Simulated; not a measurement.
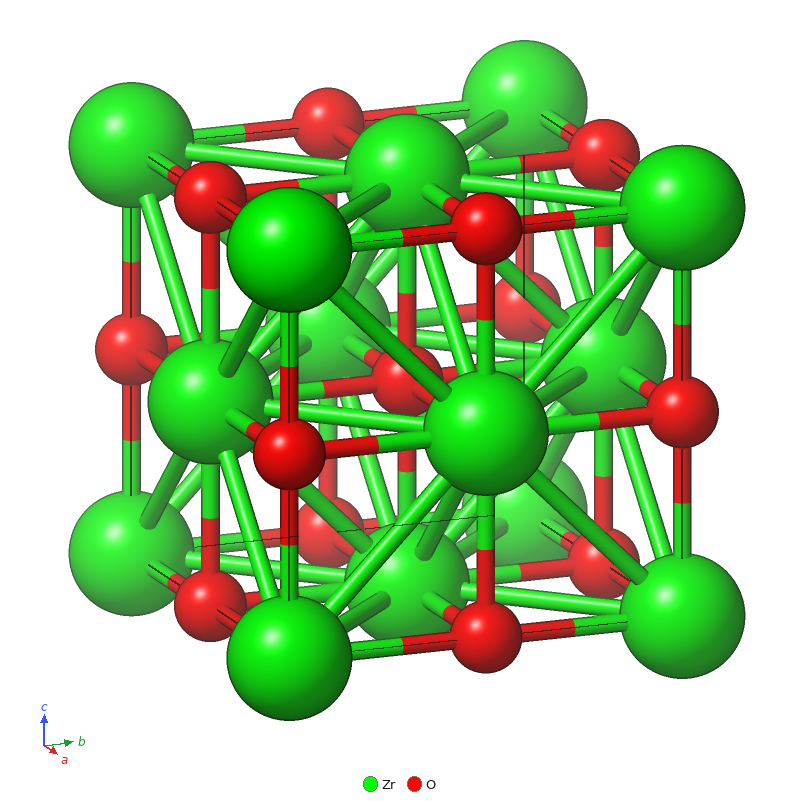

The crystal in a ball-and-stick representation, seen slightly off an axis. The parallelepiped is the conventional unit cell.

ZrO, space group Fm-3m (No. 225), a = 4.54 Å, b = 4.54 Å, c = 4.54 Å, α = 90.00°, β = 90.00°, γ = 90.00°.

Calculation details: DFT PBE, scalar-relativistic, plane waves, PAW; an energy cutoff of 420 eV, k-points about 0.15 Å⁻¹ apart, Gaussian smearing of 0.1 eV, no spin polarisation.

Question: What is the electronic character?

Answer: A metal: bands cross the Fermi level.

Question: What pressure does the calculation give for this cell?

Answer: The computed pressure is 8.3 GPa (compressed: it would expand).

The structure was taken from a structure as deposited in the Crystallography Open Database. The cell was then strained or its atoms displaced on purpose. It was the input of a calculation with the program.

At this level of theory the cell isn't at rest (compressed, at 8 GPa), so its distances can differ from those at equilibrium, the more so the softer the solid.

Time and hardware: the PBE single point behind this (2 atoms in its input) took 6.8 s of wall time on one thread (processor not recorded). Command: `dft run input.yaml --threads 1 --pin off --max-ram 1331MiB --backend cpu --events-out ev --progress --plain --runs-dir out`. The program was a development build.
